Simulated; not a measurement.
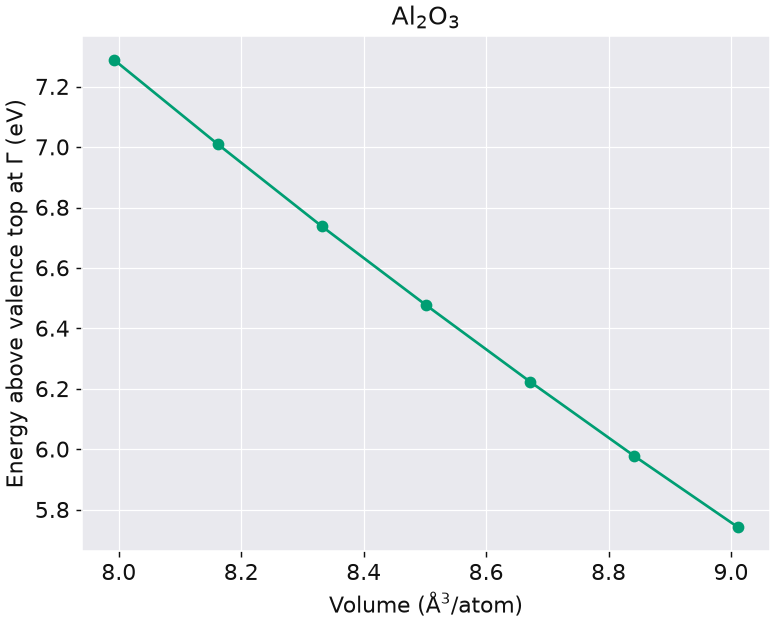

Lowest conduction level at Γ, counted from the valence-band top at Γ.

System: corundum-type Al2O3, space group R-3c (No. 167), 10 atoms in the primitive cell. The cell is scaled at fixed shape and fractional positions. At 8.50 Å³/atom, a = 4.760 Å, c = 12.996 Å (hexagonal axes). Level of theory: BLYP with D3(BJ) dispersion, built-in PAW, no spin polarisation, no spin-orbit coupling, 7×7×7 k mesh, 420 eV cutoff, Fermi-Dirac smearing of 0.05 eV.

Question: How does this level move from 7.99 Å³/atom to 9.01 Å³/atom?

Answer: Γ falls by 1.55 eV.

Question: What is the deformation potential dE/d ln V?

Answer: A straight line against ln V has a slope of −12.9 eV at Γ.

The values:
| volume | Γ (eV) |
| --- | --- |
| 7.99 Å³/atom | 7.29 |
| 8.16 Å³/atom | 7.01 |
| 8.33 Å³/atom | 6.74 |
| 8.50 Å³/atom | 6.48 |
| 8.67 Å³/atom | 6.22 |
| 8.84 Å³/atom | 5.98 |
| 9.01 Å³/atom | 5.74 |

The PAW data sets were made with another functional. LDA, GGA and most meta-GGA functionals understate gaps. A mesh with an odd division misses points of the zone boundary, where a smaller gap can lie.

Time and hardware: 7 timed runs behind this (BLYP+D3(BJ) single point; inputs of 10 atoms) took 1.8 to 2.2 s of wall time each (median 1.9 s), on 2 threads of Intel Xeon 6975P-C (Granite Rapids). The hosts were shared with other jobs. The program was a development build.
